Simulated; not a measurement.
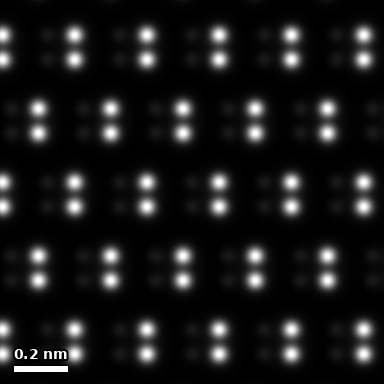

Z-contrast image of a crystal. Simulated incoherent Z contrast: every atom adds Z^1.8 spread by a probe of 0.50 Å full width; channelling and multiple scattering are left out. The probe carries 25 % of its weight in a tail 2.5 times as wide.

Give the net of the columns and its spacings.

Answer. The pattern repeats on a centred rectangular net of 2.7 × 5.5 Å.

Which plane group does this projection have?

Answer. cm: mirror lines alternating with glide lines on a centred net, no rotation.

How many columns does the smallest repeating cell hold, and how many levels of brightness?

Answer. 4 columns in the primitive cell of 7.5 Å², with 2 levels of brightness (about 100, 10 % of the brightest, counted from the darkest point).

The crystal is ZnO (P6_3mc, No. 186) seen along [101]. Atomic positions: the geometry relaxed at fixed volume with DFT PBEsol, scalar-relativistic, plane waves, PAW.

Time and hardware: the PBEsol fixed-volume relaxation behind this (4 atoms in its input) took 7.2 s on 4 threads (processor not recorded). The program was a development build.
